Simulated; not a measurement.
# Ta: 6 runs along one coordinate

System: Ta (Immm, 1 atom in the cell).
Method: DFT LDA, scalar-relativistic, plane waves, PAW, no spin polarisation.

The 6 runs differ only in the geometry, by a strain of the cell at fixed fractional positions. Against run 3, the strain is εxx = −0.95 η and εyy = η. The structure derives from an entry of the Crystallography Open Database.

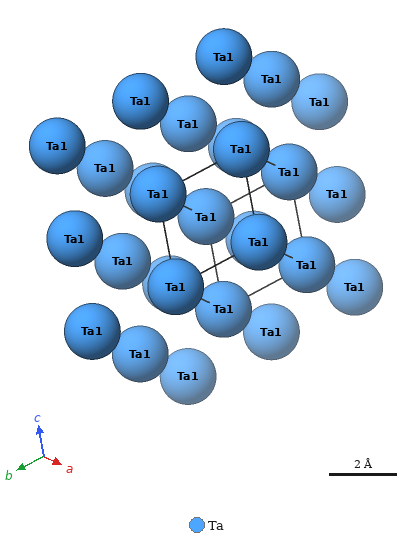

Figure 1. The structure of run 3 (spheres-only view of the cell of the calculation, repeated 2 × 2 × 2, seen at an oblique angle; atoms are numbered from 1 in the order of the input).

**Input of run 3**
```yaml
crystal:
  lattice:
    - [-1.692562, 1.609998, 1.65128]
    - [1.692562, -1.609998, 1.65128]
    - [1.692562, 1.609998, -1.65128]
  atoms:
    - { symbol: Ta, position: [0.0, 0.0, 0.0] }
basis:
  ecutwfc: 420
kpoints:
  mp_grid: { grid: [20, 20, 20] }
hamiltonian:
  xc: lda
scf:
  occupations: { method: gaussian, width: 0.2 }
output:
  forces: true
  stress: true
  eigenvalues: true
```

Command:
```bash
dft run input.yaml --threads 1 --pin off --max-ram 1536MiB --backend cpu --events-out ev --progress --plain --runs-dir out
```

Lattice vectors (Å) and fractional positions of run 3:
```
  -1.692562    1.609998    1.651280
   1.692562   -1.609998    1.651280
   1.692562    1.609998   -1.651280
Ta  0.000000  0.000000  0.000000
```

Run 5 differs from it as follows:
```diff
-    - [-1.692562, 1.609998, 1.65128]
-    - [1.692562, -1.609998, 1.65128]
-    - [1.692562, 1.609998, -1.65128]
+    - [-1.6182544, 1.6843056, 1.65128]
+    - [1.6182544, -1.6843056, 1.65128]
+    - [1.6182544, 1.6843056, -1.65128]
```

**Results, with one run withheld**

| run | strain parameter η (%) | free energy per atom, from the lowest run given (meV) | pressure (GPa) |
| --- | --- | --- | --- |
| 1 | −1.0256 | 12.63 | −8.36 |
| 2 | −0.5128 | 9.13 | −8.50 |
| 3 | 0.0000 | 6.09 | −8.61 |
| 4 | 1.5385 | 0.00 | −8.83 |
| 5 | 4.6154 | ? | ? |
| 6 | 6.6667 | 16.53 | −8.21 |

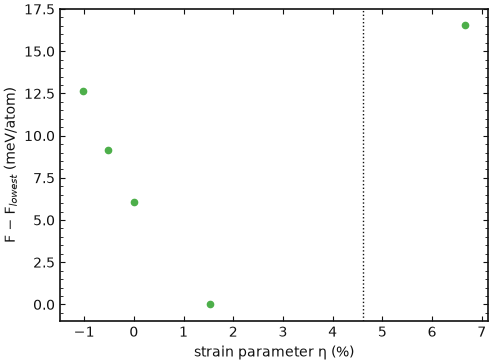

Figure 2. Free energy per atom of the runs given; the dotted line marks run 5.

What should run 5 give?

A cubic polynomial in the coordinate, fitted to the 5 runs given, misses them by at most 0.01 meV per atom. With x = η − 1.3334, it reads F = 0.54306 − 2.8566 x + 1.0032 x² + 0.017715 x³ (meV per atom). At run 5 it gives 2.60 meV per atom, and the run itself gives 3.52. The fit has its minimum at η = 2.7072 %.

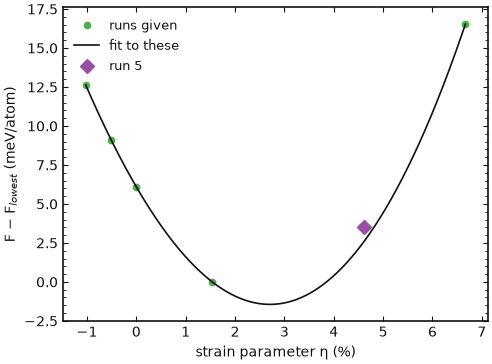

Figure 3. The fit and the withheld run.

**Output, shortened to warnings, some set-up lines, iterations and results (run 5)**
```
Basis set: ecut = 420 eV, 353 PW (Γ)
Symmetry: 8 space group operations
k-points: 1166 of 8000
Initial density: superposition of atomic densities (neutral atoms: chi_scale 0, normalization atom), corrected by the library's trained network
[...]
SCF iter   1: F=—  HF=-9682.596765 eV  |F-HF|=—  |Δ(HF+E_count)|=         —  Δρ=4.78e-3  dr2=3.00e-3  ethr=1.77e-3  ⟨swp⟩=5.1  Hψ=67706  notcnv=0
SCF iter   2: F=—  HF=-9682.595898 eV  |F-HF|=—  |Δ(HF+E_count)|=   8.67e-4  Δρ=1.97e-3  dr2=2.94e-4  ethr=2.31e-5  ⟨swp⟩=1.7  Hψ=23758  notcnv=0
SCF iter   3: F=—  HF=-9682.595899 eV  |F-HF|=—  |Δ(HF+E_count)|=   1.59e-6  Δρ=4.76e-4  dr2=1.30e-5  ethr=2.26e-6  ⟨swp⟩=1.1  Hψ=12795  notcnv=0
SCF iter   4: F=—  HF=-9682.595901 eV  |F-HF|=—  |Δ(HF+E_count)|=   1.38e-6  Δρ=2.05e-5  dr2=3.28e-8  ethr=1.00e-7  ⟨swp⟩=1.0  Hψ=12738  notcnv=0
SCF iter   5: F=-9682.595901 eV  HF=-9682.595901 eV  |F-HF|=5.06e-9  |Δ(HF+E_count)|=   1.56e-8  Δρ=5.16e-6  dr2=5.75e-9  ethr=2.52e-10  ⟨swp⟩=2.3  Hψ=20857  notcnv=0
SCF iter   6: F=-9682.595901 eV  HF=-9682.595901 eV  |F-HF|=1.91e-10  |Δ(HF+E_count)|=   2.80e-9  Δρ=1.13e-6  dr2=2.35e-10  ethr=4.42e-11  ⟨swp⟩=2.4  Hψ=43878  notcnv=0
SCF 1 converged in 6 iterations: F = -9682.595901 eV  dr2 = 2.35e-10
SCF converged after 6 iterations
Free energy (F): -9682.595901 eV
Harris-Foulkes:  -9682.595901 eV  (|F-HF|=1.91e-10)
Internal energy: -9682.568948 eV  (E = F + TS)
E sigma→0 (E₀):  -9682.582425 eV
Entropy (-TS):   -0.026953 eV (-26.953 meV/atom)
Fermi energy:    18.307830 eV
--- Per-component energies (eV) ---
  E_band       = -107.540437
  E_kinetic    = 366.268551
  E_local      = -553.791162  (includes V_loc(G=0)·N_el)
  E_nonlocal   = 20.627237
  E_hartree    = 190.696630
  E_xc         = -216.768112
  E_vxc        = -203.989219  (∫ρ·V_xc dr)
  E_paw        = -8148.900514  (= ΣΔE_a)
  E_vpaw       = -118.049616  (= ΣTr[D̂ρ^β])
  E_aug_tail   = 0.000136  (compensation charges beyond the density's cutoff)
  E_ewald      = -1340.960617
  E_core_change = 0.258903  (= ΣΔE_core)
  E_smearing   = -0.026953  (= −TS)
  E_closure    = 0.000000  (closes the sum)
  Σ components = -9682.595901   (vs F -9682.595901, Δ=0.00e0)
--- Forces (eV/Å), atoms counted from 1 ---
  atom   1  Ta    -0.00000000     0.00000000     0.00000000
  max |Σ_I F_I| component: 3.20e-31 eV/Å
--- Stress (GPa, compression-positive) ---
       -6.484734       0.000000       0.000000
        0.000000     -10.936107      -0.000000
        0.000000      -0.000000      -8.703996
  P = ⅓ Tr σ = -8.7083 GPa (-87.083 kbar)
```

Notes: Spin–orbit coupling is left out, which matters for Ta.

Cost: 6 timed runs behind this (LDA single point) took 19 s of wall time each, on one thread of Arm Neoverse N1. The hosts were shared with other jobs. The program was a development build.
